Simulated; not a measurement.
Single-point calculation, with input and output: Mo

The run: single-point calculation of Mo (2 atoms in the cell). Method and program: DFT PBE, scalar-relativistic, plane waves, PAW, no spin polarisation.

The structure derives from an entry of the Crystallography Open Database. It belongs to a series of runs on one base structure; here: mode 4 (160.3 1/cm) frozen in, largest displacement -0.150 A. Figures and captions count atoms from 1; the log counts them from 0 in places.

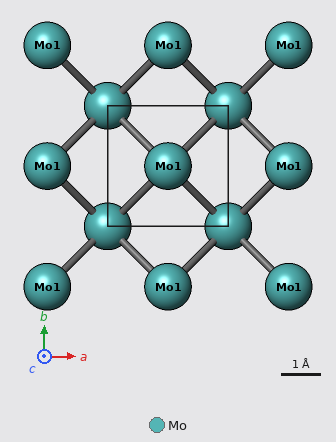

The structure as given in the input (ball-and-stick view of the cell of the calculation, set on other vectors, along the c axis; bonded neighbours outside the cell are drawn too; atoms are numbered from 1 in the order of the input). Near neighbours in the crystal (not all of them lie inside the picture): Mo has 4 Mo at 2.56 Å.

Summary:

- outcome: converged
- space group (tolerance 0.01 Å): P4/nmm (129)
- electrons treated: 28
- free energy: −9911.7189 eV
- Fermi energy: 21.080 eV
- gap on the k-point mesh: none (metallic)
- pressure: 11.28 GPa
- largest force (length of the vector): 2.390 eV/Å
- hardware: 2 threads of Intel Xeon @ 2.50GHz (Skylake/Cascade Lake), 192 GiB of memory available, shared host
- wall time: 14 s (CPU time 26 s)
- peak memory: 0.52 GiB

Notes:

The cell is under a pressure of 11.3 GPa at this level, so it is not at its volume of zero pressure.

Input:
```yaml
crystal:
  lattice:
    - [0.0, -3.142, 0.0]
    - [-3.142, 0.0, 0.0]
    - [0.0, 0.0, -3.142]
  atoms:
    - { symbol: Mo, position: [0.5, 0.5, 0.5477402928] }
    - { symbol: Mo, position: [0.0, 0.0, -0.0477402928] }
basis:
  ecutwfc: 420
kpoints:
  mp_grid: { grid: [16, 16, 16] }
hamiltonian:
  xc: pbe
scf:
  occupations: { method: gaussian, width: 0.15 }
output:
  forces: true
  stress: true
  eigenvalues: true
  write_density: true
  write_potential: true
  elf: true
  volumetric_format: npy
```

Launched with:
```bash
dft run input.yaml --threads 2 --pin off --max-ram 5120MiB --backend cpu --events-out ev --progress --plain --runs-dir out
```

What the program printed:
```
Engine: dft, x86_64-unknown-linux-gnu
Pseudopotentials: kind: paw
Pseudopotential: Mo, paw, valence charge 14, recommended cutoff 420 eV (normal), Mo.paw
Functional definition: PBE
  parameter kappa = 0.804
  parameter beta = 0.06672455060314922
  exchange = pbe_x(kappa = kappa, mu = beta*pi^2/3)
  correlation = pbe_c(beta = beta)
Crystal: 2 atoms, lattice volume = 31.018 Å³
Basis set: ecut = 420 eV, 619 PW (Γ), exchange–correlation on 48×48×48 points (8 copies of the dense FFT grid, shifted against one another)
Bands: 18, of which v1, the nominal top of the filled ones, is band 14 counted from 1 (13 counted from 0)
Symmetry: 16 space group operations
Space group: P4/nmm (ITA 129), of the structure as read, at distance tolerance 3.1e-5 Å
k-points: 405 of 4096
Non-local potential: Mo, projectors of the file, l = 0: 3, l = 1: 2, l = 2: 2, l = 3: 1
PAW form: soft (Blöchl's): semilocal exchange-correlation on the pseudo side does not see the compensation charge
PAW one-centre angular grid: Mo, 590 points (default); XC on 64 Gauss nodes
Initial density: superposition of atomic densities (neutral atoms: chi_scale 0, normalization atom), corrected by the library's trained network
Initial wavefunctions: pseudopotential atomic-orbital guess
Functional: x = pbe(κ = 0.804, μ = 0.2195149727645171), c = pbe(β = 0.06672455060314922)
SCF iter   1: F=—  HF=-9911.719182 eV  |F-HF|=—  |Δ(HF+E_count)|=         —  Δρ=3.39e-3  dr2=1.34e-3  ethr=1.77e-3  ⟨swp⟩=5.1  Hψ=32413  notcnv=0
preconditioner: auto → none  [metal: Δε(μ)=0.009 eV  Ē_g=4.763 eV  σ=0.150 eV  W_gap=0.03  n_scr=6 (ndim 8)  ℏωp=23.1 eV  f_vac=0.000  D(μ)=1.05/eV (n_scr^D=6)  sad-step TF]
SCF iter   2: F=—  HF=-9911.718827 eV  |F-HF|=—  |Δ(HF+E_count)|=   3.55e-4  Δρ=1.84e-3  dr2=3.92e-4  ethr=4.80e-6  ⟨swp⟩=2.3  Hψ=13933  notcnv=0
SCF iter   3: F=—  HF=-9911.718856 eV  |F-HF|=—  |Δ(HF+E_count)|=   2.90e-5  Δρ=2.77e-4  dr2=1.73e-5  ethr=1.40e-6  ⟨swp⟩=2.7  Hψ=13167  notcnv=0
SCF iter   4: F=—  HF=-9911.718855 eV  |F-HF|=—  |Δ(HF+E_count)|=   1.11e-6  Δρ=6.87e-5  dr2=6.92e-7  ethr=6.18e-8  ⟨swp⟩=2.0  Hψ=12091  notcnv=0
iter 5 did not close the SCF: its close was put off for the readings that it lacked (scf_convergence_deferred on its scf_iter line)
SCF iter   5: F=-9911.718855 eV  HF=-9911.718855 eV  |F-HF|=2.27e-8  |Δ(HF+E_count)|=   1.24e-7  Δρ=1.70e-5  dr2=6.18e-8  ethr=2.47e-9  ⟨swp⟩=2.0  Hψ=9740  notcnv=0
SCF iter   6: F=-9911.718855 eV  HF=-9911.718855 eV  |F-HF|=9.23e-9  |Δ(HF+E_count)|=  3.06e-10  Δρ=5.28e-6  dr2=1.16e-8  ethr=2.21e-10  ⟨swp⟩=5.3  Hψ=42526  notcnv=0
SCF 1 converged in 6 iterations: F = -9911.718855 eV  dr2 = 1.16e-8
  greatest PAW one-centre occupation: 0.998 electrons in one spin orbital (limit 2), on the Mo atom at site 1 (counted from 0), in its partial waves of l = 0
```

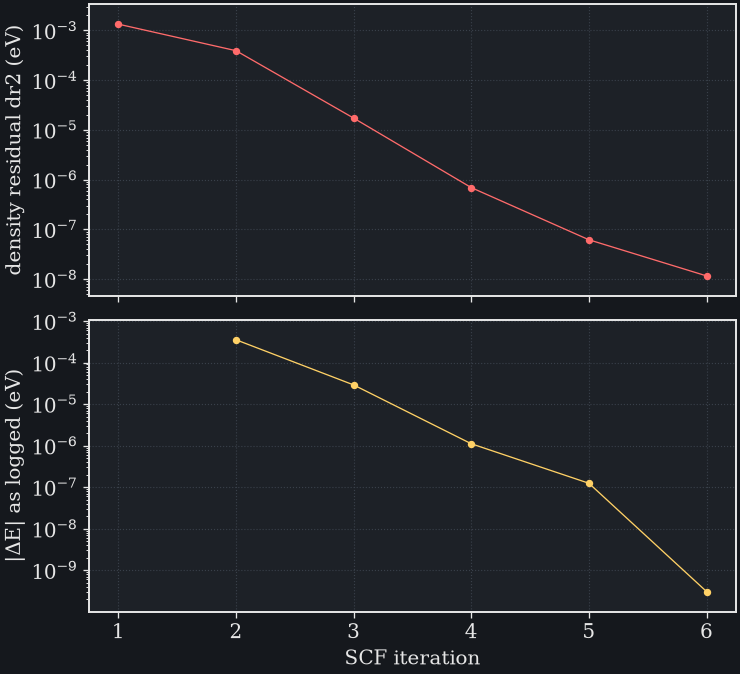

Convergence of the self-consistent field: density residual dr2 and size of the energy change against the SCF iteration. The residual falls at every step.

```
SCF converged after 6 iterations
Free energy (F): -9911.718855 eV
Harris-Foulkes:  -9911.718855 eV  (|F-HF|=9.23e-9)
Internal energy: -9911.706969 eV  (E = F + TS)
E sigma→0 (E₀):  -9911.712912 eV
Entropy (-TS):   -0.011886 eV (-5.943 meV/atom)
Fermi energy:    21.079604 eV
--- Per-component energies (eV) ---
  E_band       = -104.112737
  E_kinetic    = 885.468711
  E_local      = -1592.771356  (includes V_loc(G=0)·N_el)
  E_nonlocal   = 286.671360
  E_hartree    = 532.343878
  E_xc         = -367.997316
  E_vxc        = -459.403007  (∫ρ·V_xc dr)
  E_paw        = -6403.137698  (= ΣΔE_a)
  E_vpaw       = -288.764364  (= ΣTr[D̂ρ^β])
  E_aug_tail   = 0.000081  (compensation charges beyond the density's cutoff)
  E_ewald      = -3252.284629
  E_smearing   = -0.011886  (= −TS)
  E_closure    = 0.000000  (closes the sum)
  Σ components = -9911.718855   (vs F -9911.718855, Δ=0.00e0)
--- Forces (eV/Å), atoms counted from 1 ---
  atom   1  Mo     0.00000000     0.00000000     2.38988213
  atom   2  Mo     0.00000000     0.00000000    -2.38988213
  max |Σ_I F_I| component: 0.00e0 eV/Å
--- Stress (GPa, compression-positive) ---
       12.245946       0.000000       0.000000
        0.000000      12.245946       0.000000
        0.000000       0.000000       9.335802
  P = ⅓ Tr σ = 11.2759 GPa (112.759 kbar)
--- Band table (eV; the first three rows and the last of 405) ---
  k-point 0: bands = ["-39.9700", "-39.4039", "-14.2813", "-14.2813", "-14.1144", "-13.2414", "-13.0740", "-13.0740", "14.1041", "15.5523", "16.0751", "19.4982", "20.2214", "20.2214", "22.1360", "23.3033", "24.7500", "24.7500"]
  k-point 1: bands = ["-39.9660", "-39.4065", "-14.2738", "-14.2738", "-14.1165", "-13.2606", "-13.0807", "-13.0807", "14.1919", "15.5928", "16.1501", "19.5282", "20.2088", "20.2088", "22.1734", "23.1927", "24.5419", "24.5419"]
  k-point 2: bands = ["-39.9543", "-39.4142", "-14.2521", "-14.2521", "-14.1216", "-13.3163", "-13.1004", "-13.1004", "14.4493", "15.7127", "16.3659", "19.6165", "20.1771", "20.1771", "22.2830", "22.8793", "24.0239", "24.0239"]
  k-point 404: bands = ["-39.6243", "-39.6243", "-14.4223", "-14.4223", "-13.9132", "-13.9132", "-13.3998", "-13.3998", "18.2415", "18.2415", "18.7570", "18.7570", "19.2465", "19.2465", "23.7294", "23.7294", "23.7408", "23.7408"]
```

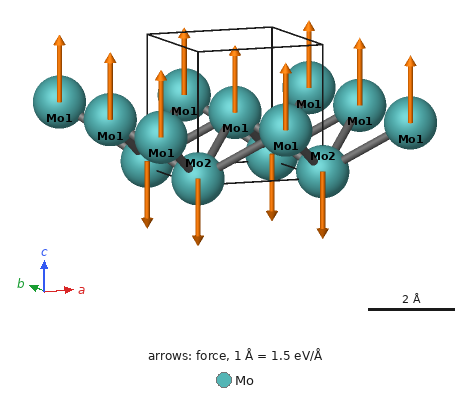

Forces on the atoms as orange arrows (ball-and-stick view of the cell of the calculation, set on other vectors, seen slightly off an axis; bonded neighbours outside the cell are drawn too; atoms are numbered from 1 in the order of the input). The largest act on Mo1, Mo2 (2.39 eV/Å). The geometry is not a stationary point of this energy.

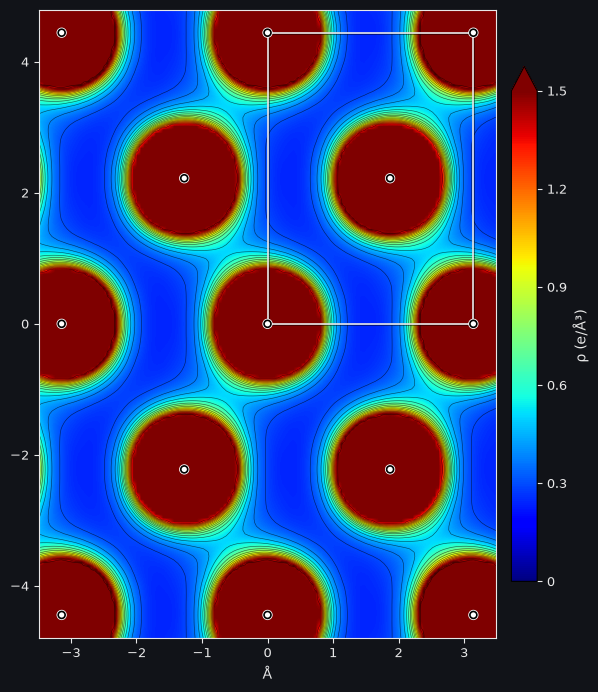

Valence pseudo-density on the (110) plane of the conventional cell. Circles mark the nuclei in the plane (Mo). Atoms in the plane: Mo. Mo–Mo (2.56 Å): the density is about 0.51 e/Å³ at the midpoint. Away from the nuclei the density in this plane falls to 0.24 e/Å³ at its lowest. In a PAW calculation such maps are meaningful between the atoms, not at the nuclei.

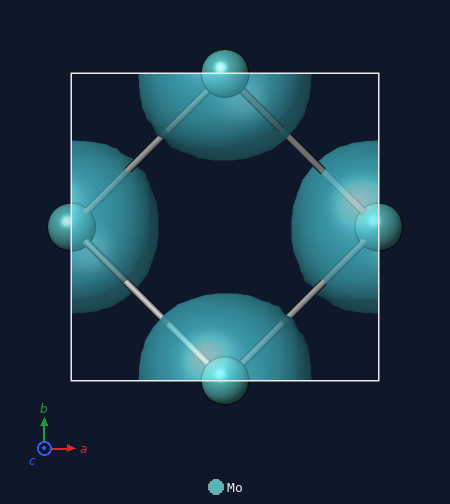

Isosurface of the valence pseudo-density at 1 e/Å³ (cyan), seen along the c axis. Sticks mark near contacts. The outline is the cell set on symmetry axes. At this value the density breaks into separate islands; it holds about 65 % of the electrons treated as valence (semicore included). It is pinched off along the Mo–Mo (2.56 Å) contacts. On the grid the lowest density along these lines, outside the cores, is 0.51 e/Å³ (Mo–Mo, 2.56 Å).
